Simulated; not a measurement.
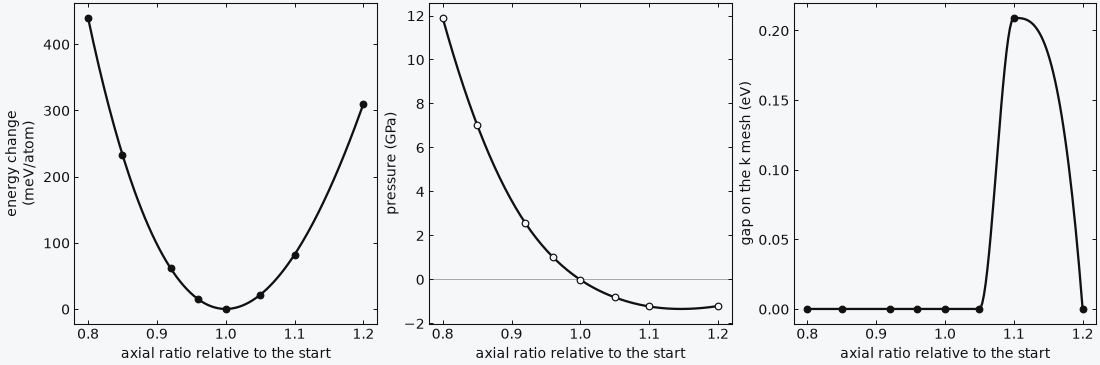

The figure shows the energy change, pressure and gap on the k mesh against relative axial ratio for TiO, space group P-6m2 (No. 187).

Cell as given: a = 2.804 Å, b = 2.804 Å, c = 2.819 Å, α = 90.00°, β = 90.00°, γ = 120.00°; 2 atoms.

Method: deformation of a crystal at fixed volume, lengths along the axis scaled against those across it, fractional coordinates fixed, by plane-wave density functional theory with PAW datasets, free energies less that of the undisturbed cell, pressure positive in compression; scalar-relativistic. Level: r2SCAN, no spin polarisation.

wave cutoff 500 eV; k mesh 30×30×24; occupations Gaussian; smearing width 0.15 eV; k shift (0, 0, 0) (mesh steps); start relaxed; path axial; axis direction (0, 0, 1) (Cartesian unit vector).

Give the values behind the plot as a table.

| axial ratio relative to the start | energy change (meV/atom) | pressure (GPa) | gap on the k mesh (eV) |
| --- | --- | --- | --- |
| 0.80 | 440 | 11.9 | 0.000 |
| 0.85 | 233 | 7.0 | 0.000 |
| 0.92 | 61 | 2.6 | 0.000 |
| 0.96 | 15 | 1.0 | 0.000 |
| 1.00 | 0 | 0.0 | 0.000 |
| 1.05 | 21 | −0.8 | 0.000 |
| 1.10 | 82 | −1.2 | 0.209 |
| 1.20 | 310 | −1.2 | 0.000 |

Note: no spin polarisation, a magnetic state may lie lower; the atomic fractions, and in a volume scan the shape, are frozen while scaling, which makes layered, chain and framework solids too stiff.

Run times: 8 of the runs behind this (r2SCAN single point; inputs of 2 atoms) took 60 s to 1.7 min of wall time each (median 87 s), on one thread of AMD EPYC (Zen 3). Launch command: `dft run input.yaml --threads 1 --pin off --max-ram 2560MiB --backend cpu --events-out ev --progress --plain --runs-dir out`. The hosts were shared with other jobs. The program was a development build.
